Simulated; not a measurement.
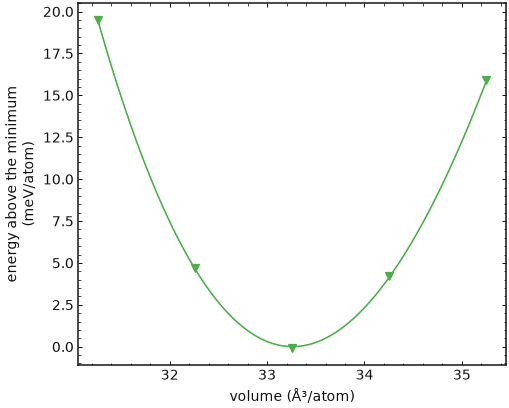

The figure shows the energy above the minimum against volume.

Calculation: third-order Birch-Murnaghan fit to density functional energies at scaled volumes of the given relaxed cell, shape and atoms relaxed at each volume (as far as symmetry leaves them free); energies count from the fitted minimum; plane waves with PAW datasets, Γ-centred k mesh. Level: PBEsol, no spin polarisation.

### For which of these solids was it computed?
A. YSe, Fm-3m (No. 225)
B. YTiGe, P4/nmm (No. 129)
C. Bi, P6_3/mmc (No. 194)

C, Bi: energy above the minimum from −0.1 meV/atom to 19.5 meV/atom, V0 33.26 Å³/atom, B0 47 GPa. The others give: YTiGe, energy above the minimum from 0.0 meV/atom to 23.9 meV/atom, V0 20.35 Å³/atom, B0 93.6 GPa; YSe, energy above the minimum from 0.0 meV/atom to 113.2 meV/atom, V0 23.01 Å³/atom, B0 87.1 GPa.

For YSe, limits of the calculation: no spin polarisation, a magnetic state may lie lower.

Cost: 18 of the runs behind this (inputs of 2 to 6 atoms) took 3.1 s to 3 min of wall time each (median 28 s), on one thread of Arm Neoverse V1. The hosts were shared with other jobs. The program was a development build.
